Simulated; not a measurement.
Consider MoS$_{2}$.

Input

```
crystal:
  lattice:
    - [3.2056317491, 0.0, 0.0]
    - [-1.6028158746, 2.7761585299, 0.0]
    - [0.0, 0.0, 21.8140523775]
  atoms:
    - { symbol: Mo, position: [0.3333333333, 0.6666666667, 0.85116023] }
    - { symbol: Mo, position: [0.6666666667, 0.3333333333, 0.14883977] }
    - { symbol: S, position: [0.6666666667, 0.3333333333, 0.77962539] }
    - { symbol: S, position: [0.3333333333, 0.6666666667, 0.077251] }
    - { symbol: S, position: [0.6666666667, 0.3333333333, 0.922749] }
    - { symbol: S, position: [0.3333333333, 0.6666666667, 0.22037461] }
hamiltonian:
  xc: rpbe
  pseudopotentials: { kind: paw }
kpoints:
  mp_grid: { grid: [10, 10, 2] }
scf:
  occupations: { method: fermi_dirac, width: 0.05 }
output:
  forces: true
  stress: true
  eigenvalues: true
  write_density: true
  write_potential: true
  elf: true
  volumetric_format: npy
```

Command:

```sh
dft run input.yaml --threads 2 --pin off --max-ram 5120MiB --backend cpu --events-out ev --progress --plain --runs-dir out
```

Below, planes, directions and counts refer to the conventional cell (a = 3.21 Å, b = 3.21 Å, c = 21.81 Å, α = 90.00°, β = 90.00°, γ = 120.00°).

Space group P-3m1; a cell that goes back to a database of computed crystals (as listed there, or changed since), not necessarily the ambient phase.

Theory: Kohn-Sham DFT of a periodic cell, RPBE, built-in PAW.

> What will maps of the valence pseudo-density and electron localisation function show?

Mo–S (2.42 Å): ρ is about 0.59 e/Å³ halfway; the ELF peaks at about 0.85 in the valence shell of S, 0.8 Å from its nucleus, and is about 0.45 at the midpoint.

> Does the calculation give a band gap?

It is gapped, with a Kohn–Sham gap of 1.4 eV at the computed k-points, an upper bound to the gap of this method.

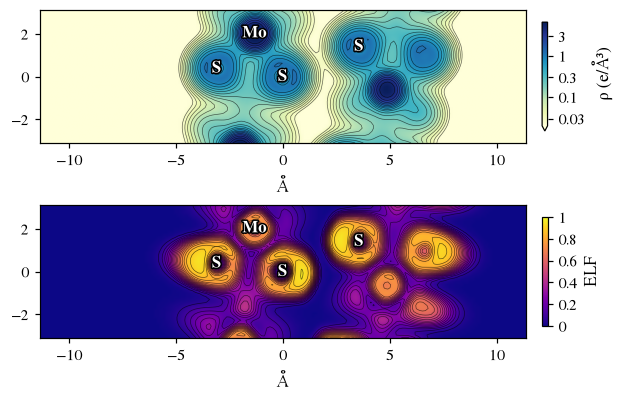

Computed valence pseudo-density and electron localisation function on the (111) plane of the conventional cell, in this order. Atoms just off the plane (Mo, 0.4 Å away and S, 0.5 Å away) can leave unmarked features too.

Core electrons are frozen (PAW), and the valence fields are smoothed inside the atomic spheres.

Timing: the RPBE single point behind this (6 atoms in its input) took 4.8 s of wall time on 2 threads of AMD EPYC 7B13 (Zen 3), with a peak memory of 0.57 GiB. The host was shared with other jobs. The program was a development build.
